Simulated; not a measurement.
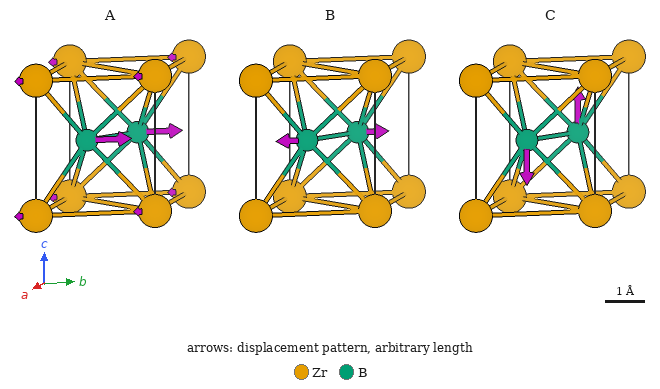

Modes of solid ZrB2, space group P6/mmm (No. 191), at the zone centre (one member of each degenerate set). The purple arrows give the relative displacements of the atoms. Style: ball-and-stick. Shown: the cell of the calculation, slightly off an axis.

Method: DFT PBE, scalar-relativistic, plane waves, PAW.

The frequencies depend somewhat on the k-mesh and the smearing.

Give the symmetry species and the selection rules of each.

A is E₁u, infrared-active by symmetry (448 cm⁻¹). B is E₂g, Raman-active by symmetry (765 cm⁻¹). C is B₁g, silent by symmetry (neither infrared- nor Raman-active) (550 cm⁻¹). The crystal has a centre of inversion, so no mode is both. In a metal the free carriers screen the infrared response.

Cost: the PBE phonon run behind this needed 5.8 min of wall time on one thread of AMD EPYC 9R45 (Zen 5), with a peak memory of 1.8 GiB. The host was shared, so the time is rough. The program was a development build.
